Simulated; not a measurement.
Take the following structure.

```
CELL_PARAMETERS angstrom
3.34653 0.00000 0.00000
-1.67327 2.89818 0.00000
0.00000 0.00000 36.59496
ATOMIC_POSITIONS crystal
S 0.00000 0.00000 0.20495
Hf 0.66667 0.33333 0.25232
Hf 0.33333 0.66667 0.31695
S 0.00000 0.00000 0.36432
Hf 0.33333 0.66667 0.41169
Hf 0.66667 0.33333 0.47631
S 0.00000 0.00000 0.52369
Hf 0.66667 0.33333 0.57106
Hf 0.33333 0.66667 0.63568
S 0.00000 0.00000 0.68305
Hf 0.33333 0.66667 0.73042
Hf 0.66667 0.33333 0.79505
```

**Say what kind of structure these coordinates give.**

The material is Hf2S. There are 12 atoms in the cell: 8 Hf, 4 S. Counting atoms within bonding range gives coordination numbers of Hf 3 to 6 (mean 5.6) and S 3 to 6 (mean 5.2). Some metal-metal contacts may not be counted. The contacts within bonding distance build Hf2S layers parallel to (001).

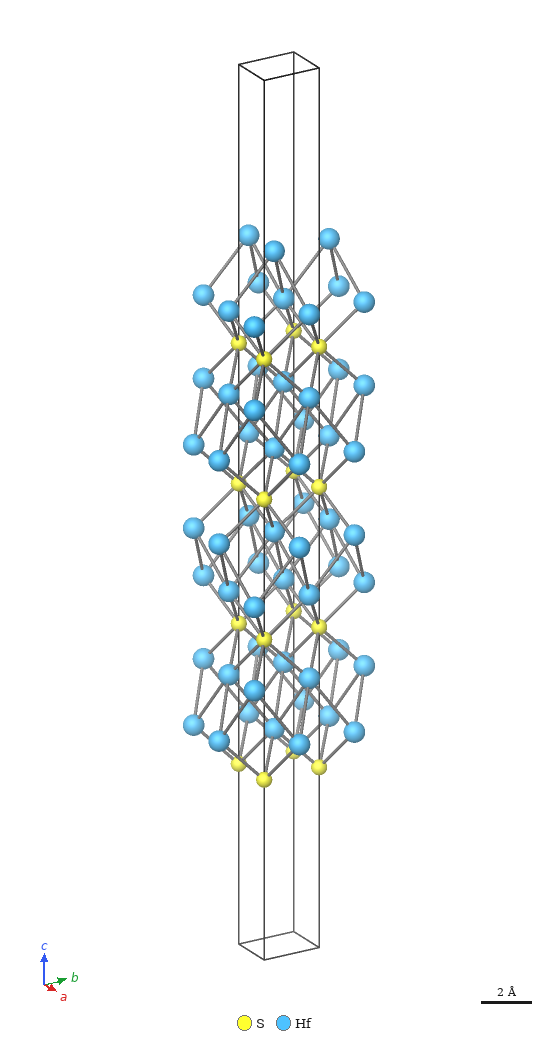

We look at a ball-and-stick model of the crystal slightly off an axis. Lines trace the edges of the simulation cell. Atoms just outside the outline that bond to atoms inside are added. Colours: hafnium blue, sulfur yellow.

The initial geometry was a structure based on an entry of the Materials Project, from which, or from its relaxed cell, a slab was cut. Earlier steps of the study, as a rule a relaxation of our own, may have changed the cell and positions, so they can lie some per cent off the listed ones. It was set up as input for a calculation with the program.

The PBEsol single point behind this (12 atoms in its input) lasted 0.04 s of wall time on one thread of Intel Xeon at 2.7 GHz. The command was `dft run input.yaml --threads 1 --pin off --max-ram 2560MiB --backend cpu --events-out ev --progress --plain --runs-dir out`. The host was shared, so the time is rough. The program was a development build.
